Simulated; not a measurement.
# Energy of SnSe along a strain of the cell

System: SnSe (2 atoms in the cell).
Method: DFT, LDA, all-electron PAW with datasets made for the crystal, scalar-relativistic, no spin polarisation.

The 6 runs differ only in the geometry, by a strain of the cell at fixed fractional positions. Against run 4, the strain is εxx = −0.01 η, εxy = η, εxz = η, εyy = −0.01 η, εyz = η and εzz = −0.01 η. The structure derives from an entry of the Crystallography Open Database.

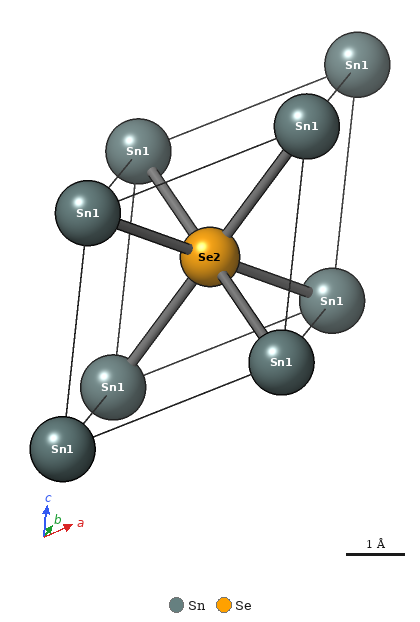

Figure 1. The structure of run 4 (ball-and-stick view of the reduced cell, seen slightly off an axis; atoms are numbered from 1 in the order of the input).

## Input of run 4
```yaml
crystal:
  lattice:
    - [0.0301, 3.02505, 3.02505]
    - [3.02505, 0.0301, 3.02505]
    - [3.02505, 3.02505, 0.0301]
  atoms:
    - { symbol: Sn, position: [0.0, 0.0, 0.0] }
    - { symbol: Se, position: [0.5, 0.5, 0.5] }
kpoints:
  mp_grid: { grid: [9, 9, 9] }
scf:
  occupations: { method: fermi_dirac, width: 0.02 }
hamiltonian:
  xc: lda
  pseudopotentials: { kind: all_electron, datasets: crystal }
output:
  forces: true
  stress: true
  eigenvalues: true
  efg: { contact_densities: true }
```

Command:
```bash
dft run input.yaml --threads 1 --pin off --max-ram 3072MiB --backend cpu --events-out ev --progress --plain --runs-dir out
```

Run 5 differs from it as follows:
```diff
-    - [0.0301, 3.02505, 3.02505]
-    - [3.02505, 0.0301, 3.02505]
-    - [3.02505, 3.02505, 0.0301]
+    - [0.0602, 3.0401, 3.0401]
+    - [3.0401, 0.0602, 3.0401]
+    - [3.0401, 3.0401, 0.0602]
```

## Results, with one run withheld

| run | strain parameter η (%) | free energy per atom, from the lowest run given (meV) | pressure (GPa) |
| --- | --- | --- | --- |
| 1 | −1.9901 | 3.71 | −3.25 |
| 2 | −1.4926 | 1.40 | −3.25 |
| 3 | −0.9951 | 0.00 | −3.25 |
| 4 | 0.0000 | 0.01 | −3.25 |
| 5 | 0.4975 | ? | ? |
| 6 | 0.9951 | 3.92 | −3.25 |

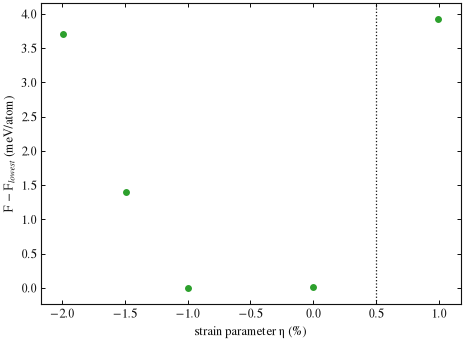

Figure 2. Free energy per atom of the runs given; the dotted line marks run 5.

What should run 5 give?

A cubic polynomial in the coordinate, fitted to the 5 runs given, misses them by under 0.01 meV per atom. With x = η + 0.6965, it reads F = −0.39623 − 0.75862 x + 1.9061 x² + 0.03 x³ (meV per atom). At run 5 it gives 1.47 meV per atom, and the run itself gives 1.46. The fit has its minimum at η = −0.4984 %.

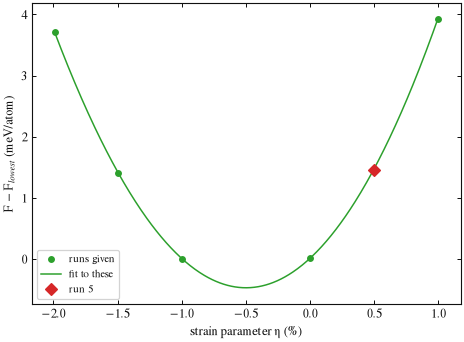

Figure 3. The fit and the withheld run.

## Output, shortened to warnings, some set-up lines, iterations and results (run 5)
```
Basis set: ecut = 240 eV, 477 PW (Γ)
Symmetry: 12 space group operations
k-points: 85 of 729
Initial density: superposition of atomic densities (neutral atoms: chi_scale 0, normalization atom)
[...]
SCF iter   1: F=—  HF=-233985.929464 eV  |F-HF|=—  |Δ(HF+E_count)|=         —  Δρ=2.25e-2  dr2=6.91e-1  ethr=3.65e-3  ⟨swp⟩=3.1  Hψ=6470  notcnv=0
SCF iter   2: F=—  HF=-233985.737856 eV  |F-HF|=—  |Δ(HF+E_count)|=   1.92e-1  Δρ=1.01e-2  dr2=7.89e-2  ethr=3.46e-3  ⟨swp⟩=3.0  Hψ=3082  notcnv=0
SCF iter   3: F=—  HF=-233985.709210 eV  |F-HF|=—  |Δ(HF+E_count)|=   2.86e-2  Δρ=3.42e-3  dr2=5.63e-3  ethr=2.81e-5  ⟨swp⟩=2.0  Hψ=5588  notcnv=0
SCF iter   4: F=—  HF=-233985.706783 eV  |F-HF|=—  |Δ(HF+E_count)|=   2.43e-3  Δρ=4.04e-4  dr2=5.69e-5  ethr=2.81e-5  ⟨swp⟩=3.0  Hψ=2535  notcnv=0
SCF iter   5: F=—  HF=-233985.708590 eV  |F-HF|=—  |Δ(HF+E_count)|=   1.81e-3  Δρ=1.08e-4  dr2=2.94e-6  ethr=2.84e-7  ⟨swp⟩=3.0  Hψ=3475  notcnv=0
SCF iter   6: F=—  HF=-233985.708597 eV  |F-HF|=—  |Δ(HF+E_count)|=   7.58e-6  Δρ=3.45e-5  dr2=3.58e-7  ethr=1.47e-8  ⟨swp⟩=3.0  Hψ=2861  notcnv=0
SCF iter   7: F=-233985.708598 eV  HF=-233985.708598 eV  |F-HF|=8.73e-9  |Δ(HF+E_count)|=   7.95e-7  Δρ=5.69e-6  dr2=1.31e-8  ethr=1.79e-9  ⟨swp⟩=3.0  Hψ=2480  notcnv=0
SCF 1 converged in 7 iterations: F = -233985.708600 eV  dr2 = 1.31e-8
  Residual-converged pass: ⟨swp⟩=3.1  Hψ=2698  notcnv=0  max |occ|·‖R‖ = 5.3e-6 eV (tolerance 5.3e-6 eV)  dr2=1.38e-8  dr2_onsite=5.22e-8  max |Δocc| = 1.2e-12
SCF converged after 7 iterations
Free energy (F): -233985.708600 eV
Harris-Foulkes:  -233985.708600 eV  (|F-HF|=8.73e-9)
Internal energy: -233985.708599 eV  (E = F + TS)
E sigma→0 (E₀):  -233985.708599 eV
Entropy (-TS):   -0.000001 eV (-0.000 meV/atom)
Past the cutoff: the bands carry plane waves up to 1.75 times it, of which those up to 1.5 times it add -0.000246 eV an atom, each by itself; the spheres take 0.000517 eV an atom off the energy for waves past 1.75 times it
By the cutoff:   a pressure is off by up to 0.008 GPa (1.2 times the spheres' own share and the shells' term, over an atom's volume, and 0.004 GPa: a bound that held against runs at twice the plane waves)
Past the cutoffs: a stress includes 0.0015 GPa for waves and charges beyond them, in addition to the slope of what the spheres take
In the spheres:  the bands' charges fall short by 2.3e-7 e at most (sound up to 1e-3)
Fermi energy:    10.646479 eV
--- Per-component energies (eV) ---
  E_band       = -61.302563
  E_kinetic    = 182.760759
  E_local      = -1206.032131  (includes V_loc(G=0)·N_el)
  E_nonlocal   = 194.984782
  E_hartree    = 567.511967
  E_xc         = -123.792296
  E_vxc        = -152.721290  (∫ρ·V_xc dr)
  E_paw        = -235711.584933  (= ΣΔE_a)
  E_vpaw       = -3817.051709  (= ΣTr[D̂ρ^β])
  E_ewald      = -1491.290548
  E_smearing   = -0.000001  (= −TS)
  E_closure    = 3601.733799  (closes the sum)
  Σ components = -233985.708600   (vs F -233985.708600, Δ=2.91e-11)
  The terms above E_closure are by the made datasets' own strengths, without shells solved beside the bands.
--- Forces (eV/Å), atoms counted from 1 ---
  atom   1  Sn     0.00000000     0.00000000     0.00000000
  atom   2  Se    -0.00000000    -0.00000000    -0.00000000
  max |Σ_I F_I| component: 5.26e-31 eV/Å
--- Stress (GPa, compression-positive) ---
       -3.250133      -0.418634      -0.418634
       -0.418634      -3.250133      -0.418634
       -0.418634      -0.418634      -3.250133
  P = ⅓ Tr σ = -3.2501 GPa (-32.501 kbar)
--- PAW observables at the nuclei: V_zz in 10²¹ V/m², potentials from the cell's mean, atoms counted from 1 ---
  atom   1  Sn V_zz =    -0.135956   η = 0.0000   by run symmetry: allowed
            electrostatic potential = -8167.104015 V   contact ρ = 1231444.054396 e/Å³
  atom   2  Se V_zz =    +1.388412   η = 0.0000   by run symmetry: allowed
            electrostatic potential = -4707.808728 V   contact ρ = 261700.859128 e/Å³
```

The program warns: the field gradients leave out spin–orbit coupling.

Timing: 6 timed runs behind this (inputs of 2 atoms) took 5.8 to 6.2 s of wall time each (median 5.9 s), on one thread of Arm Neoverse V2. The hosts were shared with other jobs. The program was a development build.
